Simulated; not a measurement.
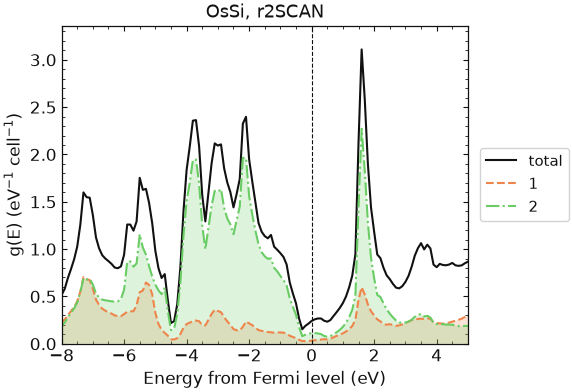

Density of states. Energies are counted from the Fermi level. The partial curves are projected on Löwdin-orthogonalised atomic shells.

Calculation on CsCl-type OsSi, space group Pm-3m (No. 221), 2 atoms in the cell; cubic a = 2.938 Å.

Level of theory: r2SCAN with D4 dispersion, built-in PAW, no spin polarisation, no spin-orbit coupling, 9×9×9 k mesh in the self-consistent step, 500 eV cutoff, Methfessel-Paxton smearing of 0.1 eV.

**The numbered curves are projections. Which is which? The candidates: Os d, Si p.**

1 is Si p; 2 is Os d.

**Metal or insulator, and how many states lie at the Fermi level?**

It is a metal. The density of states at the Fermi level is about 0.23 per eV and cell (mean within 0.25 eV), or 0.12 per atom.

The density of states comes from the program's own step for it, whose mesh and broadening can differ from those of the self-consistent step. Spin-orbit coupling is left out, which matters for Os. The PAW data sets were made with another functional. The cell comes from a database of computed structures, and whether it is the stable form of this composition wasn't checked.

The run behind this (2 atoms in its input) took 4.6 s of wall time on one thread of AMD EPYC 7B13 (Zen 3), with a peak memory of 0.41 GiB. Command: `dft run input.yaml --threads 1 --pin off --max-ram 2560MiB --backend cpu --events-out ev --progress --plain --runs-dir out`. The host was shared, so the time is rough. The program was a development build.
